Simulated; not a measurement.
Here is a crystal structure:

```
CELL_PARAMETERS angstrom
4.17158 0.00000 0.00000
0.00000 4.17158 0.00000
0.00000 0.00000 5.24400
ATOMIC_POSITIONS crystal
Ca 0.00000 0.00000 0.00000
F 0.00000 0.50000 0.25000
F 0.50000 0.00000 0.25000
Ca 0.50000 0.50000 0.50000
F 0.50000 0.00000 0.75000
F 0.00000 0.50000 0.75000
```

### Describe what this structure looks like.

Formula: CaF2. It takes space group I4/mmm (No. 139) on a body-centred tetragonal lattice. Cell content: 2 Ca, 4 F, that is 2 formula units. Ca is surrounded by eight F in a distorted cubic arrangement at 2.46 Å. F bonds to four Ca in a distorted tetrahedral arrangement at 2.46 Å. The bonds build a three-dimensional framework.

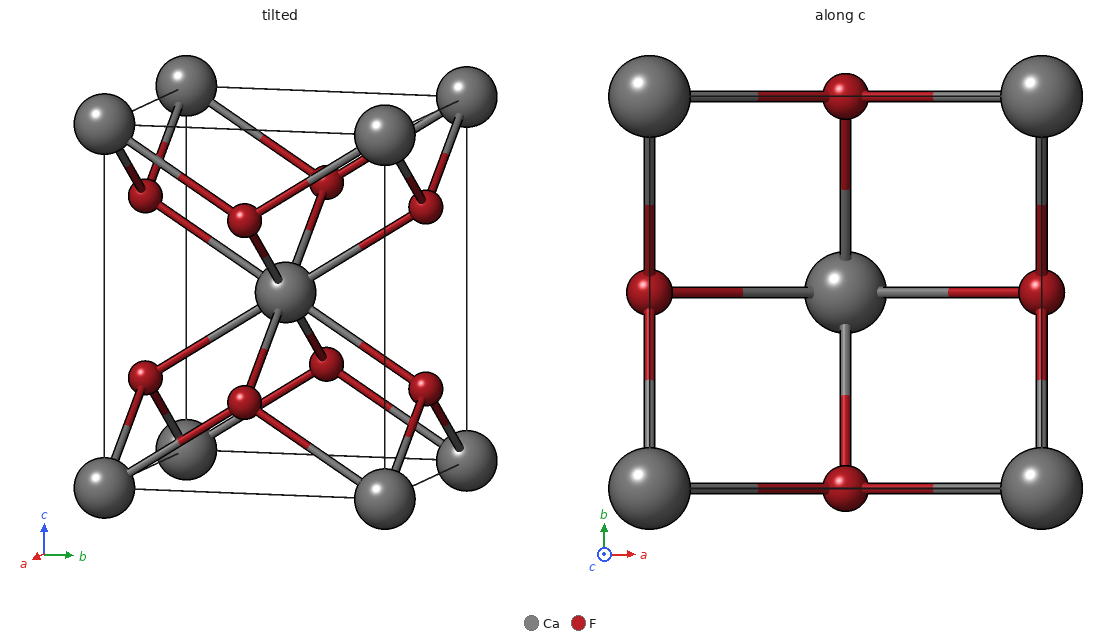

A ball-and-stick rendering, viewed slightly off an axis and along the c axis. The box is the conventional unit cell; atoms on or close to its faces, edges and corners are drawn wherever they repeat.

Starting structure: a structure as deposited in the Crystallography Open Database. The cell was then strained or its atoms displaced on purpose. A calculation with the program used it as input.

At this level of theory the cell isn't at rest (stretched, at -5 GPa), so its distances can differ from those at equilibrium, the more so the softer the solid.

Run time: the PBE single point behind this (3 atoms in its input) took 3.6 s of wall time on one thread (processor not recorded). Command: `dft run input.yaml --threads 1 --pin off --max-ram 1228MiB --backend cpu --events-out ev --progress --plain --runs-dir out`. The program was a development build.
